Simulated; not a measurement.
## Nudged elastic band of HfTi₁₄ (part 2 of 2)

HfTi₁₄ (defect cell, 15 atoms in the cell); DFT PBE, scalar-relativistic, plane waves, PAW, no spin polarisation; cutoff 420 eV, 4×4×4 k-mesh, Gaussian smearing of 0.1 eV. The structure derives from an entry of the Crystallography Open Database. It belongs to a series of runs on one base structure; here: climbing-image band for the jump of Hf by 1.70 A.

Geometry of the input (Å; fractional positions):
```
6.5110  0.0000  0.0000
0.0000  6.5110  0.0000
0.0000  0.0000  6.5110
Hf 0.0496  0.0496  0.0496
Ti 0.5138  0.0001  0.0001
Ti 0.0001  0.5138  0.0001
Ti 0.0001  0.0001  0.5138
Ti 0.4506  0.4506  0.0486
Ti 0.4506  0.0486  0.4506
Ti 0.7488  0.2540  0.2540
Ti 0.0486  0.4506  0.4506
Ti 0.2540  0.7488  0.2540
Ti 0.2540  0.2540  0.7488
Ti 0.4851  0.4851  0.4851
Ti 0.7470  0.7470  0.2709
Ti 0.7470  0.2709  0.7470
Ti 0.2709  0.7470  0.7470
Ti 0.7299  0.7299  0.7299
```

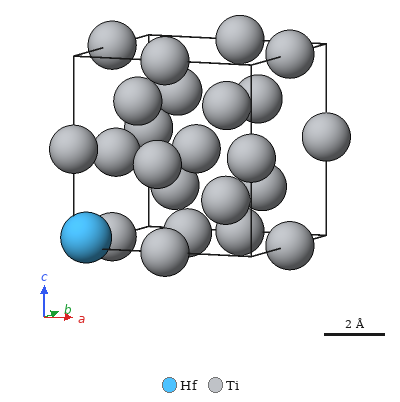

Fig. 1: The input geometry (spheres-only view of the cell of the calculation, seen slightly off an axis). An atom can appear more than once, as a periodic image.

Output, continued:
```
  k-point 0: bands = ["-48.3529", "-43.6049", "-43.5604", "-43.5604", "-43.5547", "-43.5475", "-43.5475", "-43.5359", "-43.5280", "-43.2399", "-43.2276", "-43.2276", "-43.2084", "-43.2084", "-43.1742", "-20.0926", "-20.0654", "-20.0583", "-20.0583", "-20.0285", "-20.0285", "-19.9315", "-19.9097", "-19.9058", "-19.9058", "-19.8497", "-19.8497", "-19.8378", "-19.8295", "-19.8295", "-19.8017", "-19.7915", "-19.7915", "-19.7538", "-19.7538", "-19.7392", "-19.7392", "-19.7377", "-19.7237", "-19.5914", "-19.5914", "-19.5613", "-19.5465", "-19.5465", "-19.5243", "-19.5012", "-19.4932", "-19.4932", "-19.4530", "-19.4008", "-19.4008", "-19.3795", "-19.3795", "-19.3031", "-19.3031", "-19.3025", "-19.3025", "-17.0860", "-17.0080", "-17.0080", "1.6402", "1.6485", "1.6485", "1.6641", "1.6641", "1.6676", "1.6685", "7.3536", "9.9710", "10.0268", "10.0268", "10.6883", "10.6883", "10.7091", "10.8793", "10.8793", "10.9421", "10.9421", "10.9890", "11.0611", "11.5965", "11.5965", "12.0142", "12.0142", "12.1496", "12.4707", "12.4707", "12.4921", "12.5063", "12.5063", "12.5954", "12.5964", "12.9878", "12.9878", "13.2414", "13.2414", "13.2472", "13.3182", "13.4816", "13.4816", "13.5027", "13.5027", "13.7323", "13.8949", "13.9173", "13.9173", "13.9963", "14.0267", "14.0267", "14.1424", "14.1424", "14.1799", "14.4288", "14.4288", "14.4922", "14.8171", "14.8171"]
  k-point 1: bands = ["-48.3529", "-43.5972", "-43.5719", "-43.5599", "-43.5556", "-43.5479", "-43.5434", "-43.5379", "-43.5257", "-43.2410", "-43.2323", "-43.2279", "-43.2083", "-43.1951", "-43.1814", "-20.0742", "-20.0397", "-20.0266", "-20.0250", "-19.9868", "-19.9856", "-19.9601", "-19.9509", "-19.9434", "-19.9233", "-19.8870", "-19.8849", "-19.8550", "-19.8483", "-19.8356", "-19.8112", "-19.7996", "-19.7790", "-19.7744", "-19.7635", "-19.7386", "-19.7379", "-19.7183", "-19.7182", "-19.5856", "-19.5785", "-19.5587", "-19.5344", "-19.5191", "-19.5143", "-19.5093", "-19.4994", "-19.4954", "-19.4255", "-19.4117", "-19.3898", "-19.3657", "-19.3546", "-19.3339", "-19.3274", "-19.3125", "-19.3054", "-17.0860", "-17.0084", "-17.0080", "1.6402", "1.6485", "1.6486", "1.6641", "1.6642", "1.6675", "1.6685", "7.8661", "8.8460", "10.2526", "10.3007", "10.5405", "10.5749", "10.8560", "11.0359", "11.0927", "11.1338", "11.1976", "11.2825", "11.3433", "11.5981", "11.6688", "11.8874", "11.9988", "12.0106", "12.2715", "12.3638", "12.4837", "12.5034", "12.5818", "12.6170", "12.7455", "12.7601", "12.9162", "13.0006", "13.0776", "13.1192", "13.2039", "13.3208", "13.3814", "13.4148", "13.4378", "13.5186", "13.5929", "13.6321", "13.6449", "13.7919", "13.8507", "13.9241", "13.9728", "14.2400", "14.4298", "14.4778", "14.5530", "14.5905", "14.7337", "14.8009"]
  k-point 2: bands = ["-48.3529", "-43.5979", "-43.5706", "-43.5600", "-43.5545", "-43.5478", "-43.5468", "-43.5365", "-43.5254", "-43.2431", "-43.2287", "-43.2279", "-43.2083", "-43.1988", "-43.1793", "-20.0770", "-20.0364", "-20.0160", "-20.0153", "-20.0101", "-19.9978", "-19.9635", "-19.9448", "-19.9378", "-19.9024", "-19.8796", "-19.8740", "-19.8668", "-19.8631", "-19.8421", "-19.8241", "-19.7914", "-19.7815", "-19.7765", "-19.7644", "-19.7441", "-19.7335", "-19.7126", "-19.7110", "-19.5880", "-19.5699", "-19.5601", "-19.5384", "-19.5157", "-19.5149", "-19.5083", "-19.4973", "-19.4845", "-19.4406", "-19.4110", "-19.3904", "-19.3899", "-19.3602", "-19.3344", "-19.3218", "-19.3044", "-19.2926", "-17.0860", "-17.0085", "-17.0080", "1.6402", "1.6485", "1.6486", "1.6642", "1.6642", "1.6675", "1.6685", "7.8781", "8.8199", "10.1955", "10.2559", "10.5425", "10.5472", "10.9529", "11.0452", "11.0986", "11.1709", "11.2142", "11.3134", "11.3788", "11.5491", "11.6307", "11.9107", "12.0336", "12.0917", "12.3504", "12.4185", "12.4311", "12.5327", "12.5613", "12.6375", "12.7591", "12.8228", "12.8238", "12.8777", "13.0784", "13.2002", "13.2549", "13.2954", "13.3151", "13.3474", "13.4017", "13.4619", "13.4679", "13.6192", "13.6234", "13.7841", "13.8007", "13.9626", "14.1324", "14.1468", "14.2541", "14.3894", "14.5573", "14.7836", "14.8108", "14.9742"]
  k-point 31: bands = ["-48.3529", "-43.5979", "-43.5706", "-43.5600", "-43.5545", "-43.5478", "-43.5468", "-43.5365", "-43.5254", "-43.2431", "-43.2287", "-43.2279", "-43.2083", "-43.1988", "-43.1793", "-20.0770", "-20.0364", "-20.0160", "-20.0153", "-20.0101", "-19.9978", "-19.9635", "-19.9448", "-19.9378", "-19.9024", "-19.8796", "-19.8740", "-19.8668", "-19.8631", "-19.8421", "-19.8241", "-19.7914", "-19.7815", "-19.7765", "-19.7644", "-19.7441", "-19.7335", "-19.7126", "-19.7110", "-19.5880", "-19.5699", "-19.5601", "-19.5384", "-19.5157", "-19.5149", "-19.5083", "-19.4973", "-19.4845", "-19.4407", "-19.4110", "-19.3904", "-19.3899", "-19.3602", "-19.3344", "-19.3218", "-19.3044", "-19.2926", "-17.0860", "-17.0085", "-17.0080", "1.6402", "1.6485", "1.6486", "1.6642", "1.6642", "1.6675", "1.6685", "7.8781", "8.8199", "10.1955", "10.2559", "10.5425", "10.5472", "10.9529", "11.0452", "11.0986", "11.1709", "11.2142", "11.3134", "11.3788", "11.5491", "11.6307", "11.9107", "12.0336", "12.0917", "12.3504", "12.4185", "12.4311", "12.5327", "12.5613", "12.6375", "12.7591", "12.8228", "12.8238", "12.8777", "13.0784", "13.2002", "13.2549", "13.2954", "13.3151", "13.3474", "13.4017", "13.4619", "13.4679", "13.6192", "13.6234", "13.7841", "13.8007", "13.9626", "14.1324", "14.1468", "14.2541", "14.3894", "14.5573", "14.7836", "14.8108", "14.9742"]
this run last wrote the band of iteration 3 to [file]
--- NEB band (7 images, 3 band iterations, 143 SCF iterations) ---
  forward barrier  = 0.776987 eV
  backward barrier = 0.776988 eV
  lagrangian_above_aufbau_ev (what the smearing adds, to first order; not taken off the barriers): saddle image -0.058358 eV, end points -0.059416 and -0.059418 eV
  climbing image's point = of an order that was not read
  energies are F+E_penalty+E_count in eV, relative to image 0
  image     s (Å)  Δ vs image 0  max|band force component| (eV/Å)
      0    0.0000      0.000000                                 —
      1    0.4016      0.153284                          1.614e-2
      2    0.8034      0.530017                          4.262e-2
  *   3    1.2053      0.776987                          1.711e-2
      4    1.6071      0.530032                          4.258e-2
      5    2.0089      0.153295                          1.613e-2
      6    2.4105     -0.000001                                 —
  climbing-image geometry (image 3):
  cell:  # Å, volume = 276.0230 Å³
    - [6.511011052, 0.0, 0.0]
    - [0.0, 6.511011052, 0.0]
    - [0.0, 0.0, 6.511011052]
  atoms:
    - { symbol: Hf, position: [0.12499842807020452, 0.12499843664083916, 0.12499843593027694] }
    - { symbol: Ti, position: [0.5041248623503523, -0.0037529200973185736, -0.0037529385054945585] }
    - { symbol: Ti, position: [-0.003752946287391769, 0.5041248551744744, -0.0037529420173726988] }
    - { symbol: Ti, position: [-0.0037529610432565906, -0.003752927694955338, 0.5041248653742111] }
    - { symbol: Ti, position: [0.48217487212665616, 0.4821748509331906, 0.01612320327290434] }
    - { symbol: Ti, position: [0.48217488577416734, 0.016123219310999897, 0.48217487668460884] }
    - { symbol: Ti, position: [0.7458742092122189, 0.2537528780677695, 0.2537528887590288] }
    - { symbol: Ti, position: [0.016123175754669275, 0.48217485671451643, 0.48217487206556875] }
    - { symbol: Ti, position: [0.2537528945103455, 0.7458742100652422, 0.2537529072585614] }
    - { symbol: Ti, position: [0.253752893491272, 0.25375290396360484, 0.7458742069485229] }
    - { symbol: Ti, position: [0.5040933906930724, 0.5040933494142592, 0.5040933668488232] }
    - { symbol: Ti, position: [0.7678257554354453, 0.767825762505291, 0.2338750746530645] }
    - { symbol: Ti, position: [0.7678257477384661, 0.23387507973054222, 0.7678257455089124] }
    - { symbol: Ti, position: [0.23387509711376542, 0.7678257337822174, 0.7678257298824717] }
    - { symbol: Ti, position: [0.745909695110013, 0.7459097115393266, 0.7459097073859126] }
```

The last band as extended XYZ (Å, eV, eV/Å):
```
15
Lattice="6.5110 0.0000 0.0000 0.0000 6.5110 0.0000 0.0000 0.0000 6.5110" Properties=species:S:1:pos:R:3:forces:R:3 image=0 energy=-50713.87765
Hf    0.3229    0.3229    0.3229    0.0011   0.0011   0.0011
Ti    3.3452    0.0005    0.0005   -0.0017  -0.0028  -0.0028
Ti    0.0005    3.3452    0.0005   -0.0028  -0.0017  -0.0028
Ti    0.0005    0.0005    3.3452   -0.0028  -0.0028  -0.0017
Ti    2.9340    2.9340    0.3164   -0.0007  -0.0007   0.0002
Ti    2.9340    0.3164    2.9340   -0.0007   0.0002  -0.0007
Ti    4.8756    1.6539    1.6539   -0.0141   0.0078   0.0078
Ti    0.3164    2.9340    2.9340    0.0002  -0.0007  -0.0007
Ti    1.6539    4.8756    1.6539    0.0078  -0.0141   0.0078
Ti    1.6539    1.6539    4.8756    0.0078   0.0078  -0.0141
Ti    3.1585    3.1585    3.1585   -0.0060  -0.0060  -0.0060
Ti    4.8636    4.8636    1.7637    0.0100   0.0100  -0.0059
Ti    4.8636    1.7637    4.8636    0.0100  -0.0059   0.0100
Ti    1.7637    4.8636    4.8636   -0.0059   0.0100   0.0100
Ti    4.7521    4.7521    4.7521   -0.0022  -0.0022  -0.0022
15
Lattice="6.5110 0.0000 0.0000 0.0000 6.5110 0.0000 0.0000 0.0000 6.5110" Properties=species:S:1:pos:R:3:forces:R:3 image=1 energy=-50713.72437
Hf    0.4682    0.4682    0.4682   -0.2683  -0.2683  -0.2683
Ti    3.3180    0.0171    0.0171    0.0689   0.0537   0.0537
Ti    0.0171    3.3180    0.0171    0.0537   0.0689   0.0537
Ti    0.0171    0.0171    3.3180    0.0537   0.0537   0.0689
Ti    3.0168    3.0168    0.2395   -0.0998  -0.0998   0.1764
Ti    3.0168    0.2395    3.0168   -0.0998   0.1764  -0.0998
Ti    4.8907    1.6626    1.6626    0.0600   0.0456   0.0456
Ti    0.2395    3.0168    3.0168    0.1764  -0.0998  -0.0998
Ti    1.6626    4.8907    1.6626    0.0456   0.0600   0.0456
Ti    1.6626    1.6626    4.8907    0.0456   0.0456   0.0600
Ti    3.1765    3.1765    3.1765   -0.0599  -0.0599  -0.0599
Ti    4.9087    4.9087    1.6547   -0.0577  -0.0577   0.1880
Ti    4.9087    1.6547    4.9087   -0.0577   0.1880  -0.0577
Ti    1.6547    4.9087    4.9087    0.1880  -0.0577  -0.0577
Ti    4.7516    4.7516    4.7516   -0.0488  -0.0488  -0.0488
15
Lattice="6.5110 0.0000 0.0000 0.0000 6.5110 0.0000 0.0000 0.0000 6.5110" Properties=species:S:1:pos:R:3:forces:R:3 image=2 energy=-50713.34764
Hf    0.6246    0.6246    0.6246   -0.4355  -0.4355  -0.4355
Ti    3.2990    0.0037    0.0037    0.0756   0.1280   0.1280
Ti    0.0037    3.2990    0.0037    0.1280   0.0756   0.1280
Ti    0.0037    0.0037    3.2990    0.1280   0.1280   0.0756
Ti    3.0865    3.0865    0.1590   -0.0974  -0.0974   0.1823
Ti    3.0865    0.1590    3.0865   -0.0974   0.1823  -0.0974
Ti    4.8793    1.6647    1.6647    0.0994   0.0916   0.0916
Ti    0.1590    3.0865    3.0865    0.1823  -0.0974  -0.0974
Ti    1.6647    4.8793    1.6647    0.0916   0.0994   0.0916
Ti    1.6647    1.6647    4.8793    0.0916   0.0916   0.0994
Ti    3.2278    3.2278    3.2278   -0.1015  -0.1015  -0.1015
Ti    4.9547    4.9547    1.5678   -0.0729  -0.0729   0.1246
Ti    4.9547    1.5678    4.9547   -0.0729   0.1246  -0.0729
Ti    1.5678    4.9547    4.9547    0.1246  -0.0729  -0.0729
Ti    4.8043    4.8043    4.8043   -0.0435  -0.0435  -0.0435
15
Lattice="6.5110 0.0000 0.0000 0.0000 6.5110 0.0000 0.0000 0.0000 6.5110" Properties=species:S:1:pos:R:3:forces:R:3 image=3 energy=-50713.10067
Hf    0.8139    0.8139    0.8139    0.0000   0.0000   0.0000
Ti    3.2824   -0.0244   -0.0244   -0.0032   0.0023   0.0023
Ti   -0.0244    3.2824   -0.0244    0.0023  -0.0032   0.0023
Ti   -0.0244   -0.0244    3.2824    0.0023   0.0023  -0.0032
Ti    3.1394    3.1394    0.1050    0.0031   0.0031   0.0171
Ti    3.1394    0.1050    3.1394    0.0031   0.0171   0.0031
Ti    4.8564    1.6522    1.6522    0.0032  -0.0023  -0.0023
Ti    0.1050    3.1394    3.1394    0.0171   0.0031   0.0031
Ti    1.6522    4.8564    1.6522   -0.0023   0.0032  -0.0023
Ti    1.6522    1.6522    4.8564   -0.0023  -0.0023   0.0032
Ti    3.2822    3.2822    3.2822   -0.0126  -0.0126  -0.0126
Ti    4.9993    4.9993    1.5228   -0.0031  -0.0031  -0.0171
Ti    4.9993    1.5228    4.9993   -0.0031  -0.0171  -0.0031
Ti    1.5228    4.9993    4.9993   -0.0171  -0.0031  -0.0031
Ti    4.8566    4.8566    4.8566    0.0126   0.0126   0.0126
15
Lattice="6.5110 0.0000 0.0000 0.0000 6.5110 0.0000 0.0000 0.0000 6.5110" Properties=species:S:1:pos:R:3:forces:R:3 image=4 energy=-50713.34762
Hf    1.0031    1.0031    1.0031    0.4355   0.4355   0.4355
Ti    3.2595   -0.0369   -0.0369   -0.0994  -0.0916  -0.0916
Ti   -0.0369    3.2595   -0.0369   -0.0916  -0.0994  -0.0916
Ti   -0.0369   -0.0369    3.2595   -0.0916  -0.0916  -0.0994
Ti    3.1841    3.1841    0.0600    0.0729   0.0729  -0.1246
Ti    3.1841    0.0600    3.1841    0.0729  -0.1246   0.0729
Ti    4.8397    1.6241    1.6241   -0.0757  -0.1280  -0.1280
Ti    0.0600    3.1841    3.1841   -0.1246   0.0729   0.0729
Ti    1.6241    4.8397    1.6241   -0.1280  -0.0757  -0.1280
Ti    1.6241    1.6241    4.8397   -0.1280  -0.1280  -0.0757
Ti    3.3344    3.3344    3.3344    0.0436   0.0436   0.0436
Ti    5.0523    5.0523    1.4687    0.0974   0.0974  -0.1823
Ti    5.0523    1.4687    5.0523    0.0974  -0.1823   0.0974
Ti    1.4687    5.0523    5.0523   -0.1823   0.0974   0.0974
Ti    4.9110    4.9110    4.9110    0.1015   0.1015   0.1015
15
Lattice="6.5110 0.0000 0.0000 0.0000 6.5110 0.0000 0.0000 0.0000 6.5110" Properties=species:S:1:pos:R:3:forces:R:3 image=5 energy=-50713.72436
Hf    1.1595    1.1595    1.1595    0.2683   0.2683   0.2683
Ti    3.2480   -0.0348   -0.0348   -0.0600  -0.0456  -0.0456
Ti   -0.0348    3.2480   -0.0348   -0.0456  -0.0600  -0.0456
Ti   -0.0348   -0.0348    3.2480   -0.0456  -0.0456  -0.0600
Ti    3.2300    3.2300   -0.0270    0.0577   0.0577  -0.1880
Ti    3.2300   -0.0270    3.2300    0.0577  -0.1880   0.0577
Ti    4.8207    1.6107    1.6107   -0.0689  -0.0537  -0.0537
Ti   -0.0270    3.2300    3.2300   -0.1880   0.0577   0.0577
Ti    1.6107    4.8207    1.6107   -0.0537  -0.0689  -0.0537
Ti    1.6107    1.6107    4.8207   -0.0537  -0.0537  -0.0689
Ti    3.3872    3.3872    3.3872    0.0488   0.0488   0.0488
Ti    5.1220    5.1220    1.3883    0.0998   0.0998  -0.1764
Ti    5.1220    1.3883    5.1220    0.0998  -0.1764   0.0998
Ti    1.3883    5.1220    5.1220   -0.1764   0.0998   0.0998
Ti    4.9623    4.9623    4.9623    0.0599   0.0599   0.0599
15
Lattice="6.5110 0.0000 0.0000 0.0000 6.5110 0.0000 0.0000 0.0000 6.5110" Properties=species:S:1:pos:R:3:forces:R:3 image=6 energy=-50713.87766
Hf    1.3048    1.3048    1.3048   -0.0011  -0.0011  -0.0011
Ti    3.2632   -0.0262   -0.0262    0.0141  -0.0077  -0.0077
Ti   -0.0262    3.2632   -0.0262   -0.0077   0.0141  -0.0077
Ti   -0.0262   -0.0262    3.2632   -0.0077  -0.0077   0.0141
Ti    3.2751    3.2751   -0.1359   -0.0100  -0.0100   0.0059
Ti    3.2751   -0.1359    3.2751   -0.0100   0.0059  -0.0100
Ti    4.7935    1.6273    1.6273    0.0016   0.0028   0.0028
Ti   -0.1359    3.2751    3.2751    0.0059  -0.0100  -0.0100
Ti    1.6273    4.7935    1.6273    0.0028   0.0016   0.0028
Ti    1.6273    1.6273    4.7935    0.0028   0.0028   0.0016
Ti    3.3867    3.3867    3.3867    0.0022   0.0022   0.0022
Ti    5.2048    5.2048    1.3114    0.0007   0.0007  -0.0002
Ti    5.2048    1.3114    5.2048    0.0007  -0.0002   0.0007
Ti    1.3114    5.2048    5.2048   -0.0002   0.0007   0.0007
Ti    4.9803    4.9803    4.9803    0.0059   0.0059   0.0059
```

Summary:

- outcome: converged
- highest image above the start: 0.777 eV
- highest image above the end: 0.777 eV
- electrons treated: 194
- hardware: 4 threads of Intel Xeon (Sapphire Rapids), 32 GiB of memory available, shared host
- wall time: 8.5 min (CPU time 23 min)
- peak memory: 4.3 GiB

Spin–orbit coupling is left out, which matters for Hf. The order of the saddle point was not checked.
